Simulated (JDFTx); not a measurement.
**Run report: W, geometry relaxation (part 2 of 2)**

Continued. System: W (Fm-3m, 1 atom in the cell). Method: Kohn-Sham DFT of a periodic cell, SCAN, SG15-PBE-1.2, no spin polarisation (JDFTx 1.7.0 (patched build)); cutoff 1088.45 eV, 4×4×4 k-mesh, fermi-dirac of 0.05 eV. The structure derives from an entry of the Crystallography Open Database. The settings are looser than a standard set-up, so the numbers are not reference values.

Geometry of the input (Å; fractional positions):
```
0.0000  2.0300  2.0300
2.0300  0.0000  2.0300
2.0300  2.0300  0.0000
W  0.0000  0.0000  0.0000
```

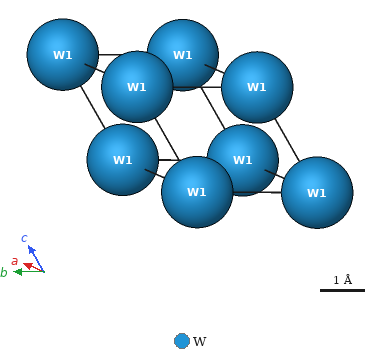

Fig. 1: The geometry at step 3 of the log (spheres-only view of the cell of the calculation, seen at an oblique angle; atoms are numbered from 1 in the order of the input).

Log, continued:
```
# Energy components:
   Eewald =     -240.5691568619847658
       EH =       46.3757102518108084
     Eloc =     -109.7339725320602781
      Enl =      -47.7986808181878189
      Exc =      -20.7392497154845117
       KE =      101.0847712112266379
-------------------------------------
     Etot =     -271.3805784646799566
       TS =        0.0005438531350965
-------------------------------------
        F =     -271.3811223178150271

LatticeMinimize: Iter:   2  F: -271.381122317815027  |grad|_K:  1.744e-03  alpha:  1.000e+00  linmin:  1.000e+00

-------- Electronic minimization -----------
Will mix electronic and kinetic density at each iteration.
	FillingsUpdate:  mu: +1.301557199  nElectrons: 28.000000
	FillingsUpdate:  mu: +1.292998447  nElectrons: 28.000000
SCF: Cycle:  0   F: -271.380543995207177   dF: -3.242e-04   |Residual|: 1.864e-01   |deigs|: 4.598e-05
	FillingsUpdate:  mu: +1.295580896  nElectrons: 28.000000
SCF: Cycle:  1   F: -271.381094071447933   dF: -5.501e-04   |Residual|: 5.554e-02   |deigs|: 5.719e-03
	FillingsUpdate:  mu: +1.296141534  nElectrons: 28.000000
SCF: Cycle:  2   F: -271.381126063914508   dF: -3.199e-05   |Residual|: 5.295e-03   |deigs|: 1.584e-03
	FillingsUpdate:  mu: +1.295891258  nElectrons: 28.000000
SCF: Cycle:  3   F: -271.381131749880694   dF: -5.686e-06   |Residual|: 2.153e-03   |deigs|: 3.506e-04
	FillingsUpdate:  mu: +1.295922033  nElectrons: 28.000000
SCF: Cycle:  4   F: -271.381132050802137   dF: -3.009e-07   |Residual|: 5.997e-04   |deigs|: 1.070e-04
	FillingsUpdate:  mu: +1.295931612  nElectrons: 28.000000
SCF: Cycle:  5   F: -271.381132073077254   dF: -2.228e-08   |Residual|: 1.086e-04   |deigs|: 1.118e-05
	FillingsUpdate:  mu: +1.295932312  nElectrons: 28.000000
SCF: Cycle:  6   F: -271.381132076255426   dF: -3.178e-09   |Residual|: 8.244e-05   |deigs|: 2.931e-06
	FillingsUpdate:  mu: +1.295932207  nElectrons: 28.000000
SCF: Cycle:  7   F: -271.381132076607116   dF: -3.517e-10   |Residual|: 3.324e-05   |deigs|: 1.144e-06
	FillingsUpdate:  mu: +1.295932427  nElectrons: 28.000000
SCF: Cycle:  8   F: -271.381132076667768   dF: -6.065e-11   |Residual|: 7.964e-06   |deigs|: 9.904e-07
SCF: Converged (|Delta E|<1.000000e-09 for 2 iters).

Setting wave functions to eigenvectors of Hamiltonian
# Lattice vectors:
R =
[            0      3.74048      3.74048  ]
[      3.74048            0      3.74048  ]
[      3.74048      3.74048            0  ]
unit cell volume = 104.668

# Strain tensor in Cartesian coordinates:
[   -0.0249372            0            0  ]
[            0   -0.0249372            0  ]
[            0            0   -0.0249372  ]

# Stress tensor in Cartesian coordinates [Eh/a0^3]:
[  7.31237e-08            0            0  ]
[            0  7.31237e-08            0  ]
[            0            0  7.31237e-08  ]

# Ionic positions in lattice coordinates:
ion W   0.000000000000000   0.000000000000000   0.000000000000000 1

# Forces in Cartesian coordinates:
force W   0.000000000000000  -0.000000000000000  -0.000000000000000 1

# Energy components:
   Eewald =     -240.2452866408003160
       EH =       46.5360870448695749
     Eloc =     -110.2134837819650954
      Enl =      -47.8015940071947298
      Exc =      -20.7357332897722095
       KE =      101.0794262565680270
-------------------------------------
     Etot =     -271.3805844182948022
       TS =        0.0005476583729519
-------------------------------------
        F =     -271.3811320766677682

LatticeMinimize: Iter:   3  F: -271.381132076667768  |grad|_K:  2.743e-06  alpha:  1.000e+00  linmin:  1.000e+00

-------- Electronic minimization -----------
Will mix electronic and kinetic density at each iteration.
	FillingsUpdate:  mu: +1.295932427  nElectrons: 28.000000
	FillingsUpdate:  mu: +1.295944123  nElectrons: 28.000000
SCF: Cycle:  0   F: -271.381132075343260   dF: -3.062e-10   |Residual|: 3.570e-05   |deigs|: 3.525e-09
	FillingsUpdate:  mu: +1.295942934  nElectrons: 28.000000
SCF: Cycle:  1   F: -271.381132076086033   dF: -7.428e-10   |Residual|: 2.144e-04   |deigs|: 2.270e-06
SCF: Converged (|Delta E|<1.000000e-09 for 2 iters).

Setting wave functions to eigenvectors of Hamiltonian
LatticeMinimize: 	Wolfe criterion not satisfied: alpha: 1  (E-E0)/|gdotd0|: 13.3365  gdotd/gdotd0: -17.4879 (taking cubic step)

-------- Electronic minimization -----------
Will mix electronic and kinetic density at each iteration.
	FillingsUpdate:  mu: +1.295942934  nElectrons: 28.000000
	FillingsUpdate:  mu: +1.295924889  nElectrons: 28.000000
SCF: Cycle:  0   F: -271.381132073701281   dF: -1.132e-09   |Residual|: 6.783e-05   |deigs|: 2.168e-09
	FillingsUpdate:  mu: +1.295927388  nElectrons: 28.000000
SCF: Cycle:  1   F: -271.381132074813934   dF: -1.113e-09   |Residual|: 3.330e-04   |deigs|: 4.716e-06
	FillingsUpdate:  mu: +1.295926310  nElectrons: 28.000000
SCF: Cycle:  2   F: -271.381132073884487   dF: +9.294e-10   |Residual|: 3.951e-04   |deigs|: 2.392e-06
	FillingsUpdate:  mu: +1.295931295  nElectrons: 28.000000
SCF: Cycle:  3   F: -271.381132076469839   dF: -2.585e-09   |Residual|: 1.127e-04   |deigs|: 1.160e-05
	FillingsUpdate:  mu: +1.295932245  nElectrons: 28.000000
SCF: Cycle:  4   F: -271.381132076662482   dF: -1.926e-10   |Residual|: 4.037e-05   |deigs|: 2.530e-06
	FillingsUpdate:  mu: +1.295932993  nElectrons: 28.000000
SCF: Cycle:  5   F: -271.381132076669758   dF: -7.276e-12   |Residual|: 2.209e-05   |deigs|: 1.986e-06
SCF: Converged (|Delta E|<1.000000e-09 for 2 iters).

Setting wave functions to eigenvectors of Hamiltonian
# Lattice vectors:
R =
[            0      3.74048      3.74048  ]
[      3.74048            0      3.74048  ]
[      3.74048      3.74048            0  ]
unit cell volume = 104.668

# Strain tensor in Cartesian coordinates:
[   -0.0249373            0            0  ]
[            0   -0.0249373            0  ]
[            0            0   -0.0249373  ]

# Stress tensor in Cartesian coordinates [Eh/a0^3]:
[ -1.94858e-07            0            0  ]
[            0 -1.94858e-07            0  ]
[            0            0 -1.94858e-07  ]

# Ionic positions in lattice coordinates:
ion W   0.000000000000000   0.000000000000000   0.000000000000000 1

# Forces in Cartesian coordinates:
force W   0.000000000000000  -0.000000000000000  -0.000000000000000 1

# Energy components:
   Eewald =     -240.2452960689938379
       EH =       46.5360615728513096
     Eloc =     -110.2134406380445597
      Enl =      -47.8016003325714465
      Exc =      -20.7357309105786385
       KE =      101.0794219662813020
-------------------------------------
     Etot =     -271.3805844110559065
       TS =        0.0005476656138721
-------------------------------------
        F =     -271.3811320766697577

LatticeMinimize: Iter:   4  F: -271.381132076669758  |grad|_K:  7.309e-06  alpha:  2.066e-02  linmin:  1.000e+00

-------- Electronic minimization -----------
Will mix electronic and kinetic density at each iteration.
	FillingsUpdate:  mu: +1.295932993  nElectrons: 28.000000
	FillingsUpdate:  mu: +1.295927521  nElectrons: 28.000000
SCF: Cycle:  0   F: -271.381132076425047   dF: -8.930e-11   |Residual|: 1.765e-05   |deigs|: 0.000e+00
	FillingsUpdate:  mu: +1.295928188  nElectrons: 28.000000
SCF: Cycle:  1   F: -271.381132076544588   dF: -1.195e-10   |Residual|: 9.152e-05   |deigs|: 1.247e-06
SCF: Converged (|Delta E|<1.000000e-09 for 2 iters).

Setting wave functions to eigenvectors of Hamiltonian
LatticeMinimize: 	Wolfe criterion not satisfied: alpha: 1  (E-E0)/|gdotd0|: 2.98459  gdotd/gdotd0: -3.88519 (taking cubic step)

-------- Electronic minimization -----------
Will mix electronic and kinetic density at each iteration.
	FillingsUpdate:  mu: +1.295928188  nElectrons: 28.000000
	FillingsUpdate:  mu: +1.295935256  nElectrons: 28.000000
SCF: Cycle:  0   F: -271.381132076261110   dF: -1.731e-10   |Residual|: 2.640e-05   |deigs|: 0.000e+00
	FillingsUpdate:  mu: +1.295934239  nElectrons: 28.000000
SCF: Cycle:  1   F: -271.381132076399012   dF: -1.379e-10   |Residual|: 1.265e-04   |deigs|: 1.903e-06
SCF: Converged (|Delta E|<1.000000e-09 for 2 iters).

Setting wave functions to eigenvectors of Hamiltonian
LatticeMinimize: 	Wolfe criterion not satisfied: alpha: 0.0743537  (E-E0)/|gdotd0|: 6.45576  gdotd/gdotd0: 4.03605 (taking cubic step)

-------- Electronic minimization -----------
Will mix electronic and kinetic density at each iteration.
	FillingsUpdate:  mu: +1.295934239  nElectrons: 28.000000
	FillingsUpdate:  mu: +1.295930153  nElectrons: 28.000000
SCF: Cycle:  0   F: -271.381132076548170   dF: -1.167e-10   |Residual|: 2.014e-05   |deigs|: 0.000e+00
	FillingsUpdate:  mu: +1.295930988  nElectrons: 28.000000
SCF: Cycle:  1   F: -271.381132076572385   dF: -2.422e-11   |Residual|: 6.950e-05   |deigs|: 1.546e-06
SCF: Converged (|Delta E|<1.000000e-09 for 2 iters).

Setting wave functions to eigenvectors of Hamiltonian
LatticeMinimize: 	Wolfe criterion not satisfied: alpha: 0.000139759  (E-E0)/|gdotd0|: 2.3218  gdotd/gdotd0: -3.48798 (taking cubic step)

-------- Electronic minimization -----------
Will mix electronic and kinetic density at each iteration.
	FillingsUpdate:  mu: +1.295930988  nElectrons: 28.000000
	FillingsUpdate:  mu: +1.295933988  nElectrons: 28.000000
SCF: Cycle:  0   F: -271.381132076626386   dF: -5.332e-11   |Residual|: 1.365e-05   |deigs|: 0.000e+00
	FillingsUpdate:  mu: +1.295933421  nElectrons: 28.000000
SCF: Cycle:  1   F: -271.381132076640597   dF: -1.421e-11   |Residual|: 4.667e-05   |deigs|: 1.048e-06
SCF: Converged (|Delta E|<1.000000e-09 for 2 iters).

Setting wave functions to eigenvectors of Hamiltonian
LatticeMinimize: 	Wolfe criterion not satisfied: alpha: 1.40217e-09  (E-E0)/|gdotd0|: 0.695319  gdotd/gdotd0: 1.93081 (taking cubic step)

-------- Electronic minimization -----------
Will mix electronic and kinetic density at each iteration.
	FillingsUpdate:  mu: +1.295933421  nElectrons: 28.000000
	FillingsUpdate:  mu: +1.295931391  nElectrons: 28.000000
SCF: Cycle:  0   F: -271.381132076668564   dF: -2.808e-11   |Residual|: 9.217e-06   |deigs|: 0.000e+00
	FillingsUpdate:  mu: +1.295931775  nElectrons: 28.000000
SCF: Cycle:  1   F: -271.381132076667143   dF: +1.421e-12   |Residual|: 2.802e-05   |deigs|: 7.089e-07
	FillingsUpdate:  mu: +1.295931538  nElectrons: 28.000000
SCF: Cycle:  2   F: -271.381132076646225   dF: +2.092e-11   |Residual|: 4.026e-05   |deigs|: 5.024e-07
	FillingsUpdate:  mu: +1.295932083  nElectrons: 28.000000
SCF: Cycle:  3   F: -271.381132076683116   dF: -3.689e-11   |Residual|: 2.039e-05   |deigs|: 1.163e-06
	FillingsUpdate:  mu: +1.295932380  nElectrons: 28.000000
SCF: Cycle:  4   F: -271.381132076698577   dF: -1.546e-11   |Residual|: 6.172e-06   |deigs|: 6.665e-07
SCF: Converged (|Delta E|<1.000000e-09 for 2 iters).

Setting wave functions to eigenvectors of Hamiltonian
# Lattice vectors:
R =
[            0      3.74048      3.74048  ]
[      3.74048            0      3.74048  ]
[      3.74048      3.74048            0  ]
unit cell volume = 104.668

# Strain tensor in Cartesian coordinates:
[   -0.0249373            0            0  ]
[            0   -0.0249373            0  ]
[            0            0   -0.0249373  ]

# Stress tensor in Cartesian coordinates [Eh/a0^3]:
[  7.94456e-08            0            0  ]
[            0  7.94456e-08            0  ]
[            0            0  7.94456e-08  ]

# Ionic positions in lattice coordinates:
ion W   0.000000000000000   0.000000000000000   0.000000000000000 1

# Forces in Cartesian coordinates:
force W   0.000000000000000   0.000000000000000  -0.000000000000000 1

# Energy components:
   Eewald =     -240.2452960690992541
       EH =       46.5361040611106489
     Eloc =     -110.2135051051511425
      Enl =      -47.8016036442075958
      Exc =      -20.7357358036285433
       KE =      101.0794521445791645
-------------------------------------
     Etot =     -271.3805844163966867
       TS =        0.0005476603018674
-------------------------------------
        F =     -271.3811320766985773

LatticeMinimize: Iter:   5  F: -271.381132076698577  |grad|_K:  2.980e-06  alpha:  4.713e-19  linmin:  1.000e+00
LatticeMinimize: Converged (|Delta F|<1.000000e-06 for 2 iters).

Dumping 'run.eigStats' ...
	eMin: -1.453007 at state 0 ( [ +0.000000 +0.000000 +0.000000 ] spin 0 )
	HOMO: +1.292234 at state 1 ( [ +0.000000 +0.000000 +0.250000 ] spin 0 )
	mu  : +1.295932
	LUMO: +1.297366 at state 3 ( [ +0.000000 +0.250000 +0.250000 ] spin 0 )
	eMax: +2.259716 at state 7 ( [ +0.250000 +0.500000 -0.250000 ] spin 0 )
	HOMO-LUMO gap: +0.005132
	Optical gap  : +0.054148 at state 2 ( [ +0.000000 +0.000000 +0.500000 ] spin 0 )
Done!
```

Trajectory as extended XYZ (Å, eV, eV/Å), 6 frames, from step=0 to step=5:
```
1
Lattice="0.0000 2.0300 2.0300 2.0300 0.0000 2.0300 2.0300 2.0300 0.0000" Properties=species:S:1:pos:R:3:forces:R:3 step=0 energy=-7384.56957
W     0.0000    0.0000    0.0000    0.0000   0.0000   0.0000
1
Lattice="0.0000 2.0229 2.0229 2.0229 0.0000 2.0229 2.0229 2.0229 0.0000" Properties=species:S:1:pos:R:3:forces:R:3 step=1 energy=-7384.59158
W     0.0000    0.0000    0.0000    0.0000   0.0000   0.0000
1
Lattice="0.0000 1.9767 1.9767 1.9767 0.0000 1.9767 1.9767 1.9767 0.0000" Properties=species:S:1:pos:R:3:forces:R:3 step=2 energy=-7384.65654
W     0.0000    0.0000    0.0000    0.0000   0.0000   0.0000
1
Lattice="0.0000 1.9794 1.9794 1.9794 0.0000 1.9794 1.9794 1.9794 0.0000" Properties=species:S:1:pos:R:3:forces:R:3 step=3 energy=-7384.65680
W     0.0000    0.0000    0.0000    0.0000   0.0000   0.0000
1
Lattice="0.0000 1.9794 1.9794 1.9794 0.0000 1.9794 1.9794 1.9794 0.0000" Properties=species:S:1:pos:R:3:forces:R:3 step=4 energy=-7384.65680
W     0.0000    0.0000    0.0000    0.0000   0.0000   0.0000
1
Lattice="0.0000 1.9794 1.9794 1.9794 0.0000 1.9794 1.9794 1.9794 0.0000" Properties=species:S:1:pos:R:3:forces:R:3 step=5 energy=-7384.65680
W     0.0000    0.0000    0.0000    0.0000   0.0000   0.0000
```

Command: `jdftx -c 1 -i W.in -o W.out`.
